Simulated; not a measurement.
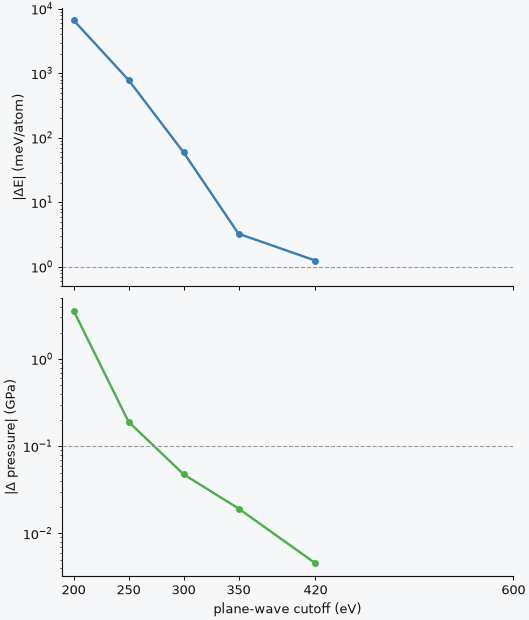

Scan of the plane-wave cutoff (density cutoff scaled with it).
The run: ScIn3 (P1, 4 atoms in the cell), by the program, DFT PBE, scalar-relativistic, plane waves, PAW; 6×6×6 k-mesh, Gaussian smearing of 0.1 eV.
ΔE is the free energy less its value at the largest setting, 600 eV.
Dashed lines or grey bands mark the tolerance: 1 meV/atom and 0.1 GPa.
The pressure holds the program's Pulay correction for the finite basis; without it, low cutoffs would be much further off.
The atoms sit off their equilibrium sites.

From which setting is the free energy converged to 1 meV/atom?

Answer. The free energy at the last setting but one, 420 eV, is still more than 1 meV/atom from the largest setting's value, so the scan doesn't show it converged. It is off by 6600 meV/atom at 200 eV, 60 meV/atom at 300 eV and 1.2 meV/atom at 420 eV (always above it). The smaller bases give higher energies, which fall towards the limit as the basis grows.

And the pressure, to 0.1 GPa?

Answer. The pressure is within 0.1 GPa of the largest setting's value from 300 eV on. It is off by 3.6 GPa at 200 eV and 0.19 GPa at 250 eV (always above it).

Time and hardware: 6 timed runs behind this (PBE single point; inputs of 4 atoms) took 2 to 6.3 s of wall time each (median 2.9 s), on 2 threads (processor not recorded). The program was a development build.
